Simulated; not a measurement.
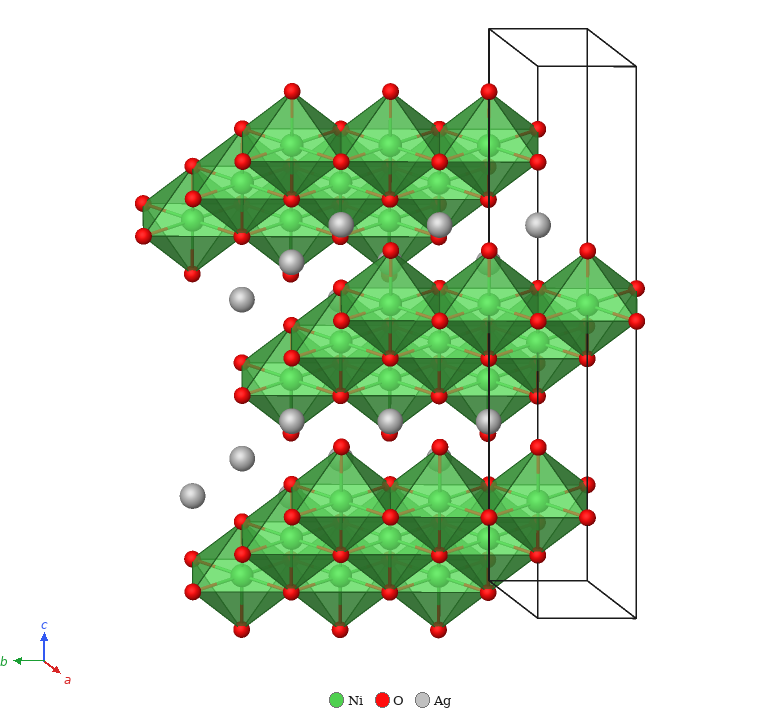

Polyhedra are drawn about Ni (bonds: Ni–O below 2.2 Å); other atoms are plain spheres.

System NiAgO₂ (space group R-3m, No. 166); source of the atomic positions: a calculation's input that goes back to an entry of the Crystallography Open Database (an earlier step may have relaxed or displaced it).

Sharing among the drawn polyhedra:

```
site       polyhedron  corner-sharing neighbours  edge-sharing  face-sharing  bond (Å)
  Ni  NiO6 octahedron                          0             6             0      1.96
```

They form layers of edge-sharing octahedra parallel to (001). Their corner atoms also have Ag as close neighbours (those links are not drawn).

Run time: the run behind this (4 atoms in its input, 2 SCF iterations) took 4.2 min of wall time on one thread of Intel Xeon Platinum 8375C (Ice Lake). The host was shared with other jobs. The program was a development build.
